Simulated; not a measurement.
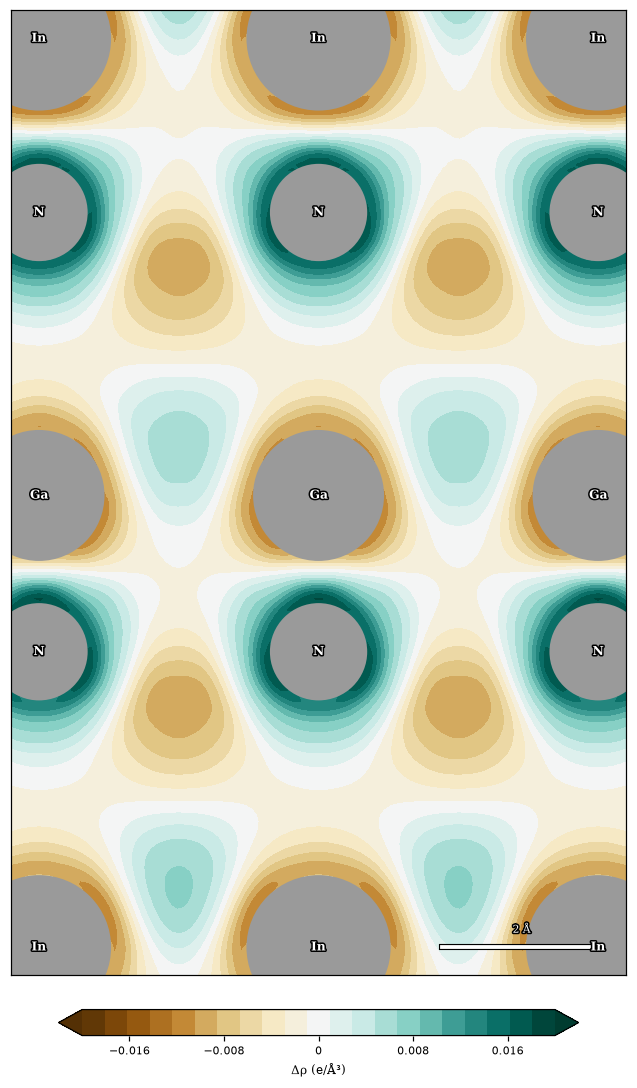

In₃GaN₄: difference of two self-consistent densities at the same geometry, ρ(r2SCAN) − ρ(PBE), on the (010) plane of the conventional cell. Grey discs cover the cores, where the PAW densities can't be compared. Cores are masked to 0.9 Å (In), 0.8 Å (Ga) and 0.6 Å (N).

Space group P3m1. The cell comes from a database of computed structures, not from a measurement.

Both runs: unnamed code, scalar-relativistic, plane waves and PAW, same cutoff, k-points and PAW files (made with PBE).

Question: What differs between the two levels of theory?

Answer: Against PBE, and outside the masked cores, the largest gain lies at the edge of the masked core of N, and the largest loss lies at the edge of the masked cores of In and Ga. Bader charges are In +1.45, Ga +1.49 and N −1.46 e with PBE and In +1.55, Ga +1.58 and N −1.56 e with r2SCAN. At this volume the pressure is 0 GPa with PBE and −4 GPa with r2SCAN.

Run times: 100 s (r2SCAN) and 86 s (base cell), on 2 threads of Arm Neoverse N1 (shared host).
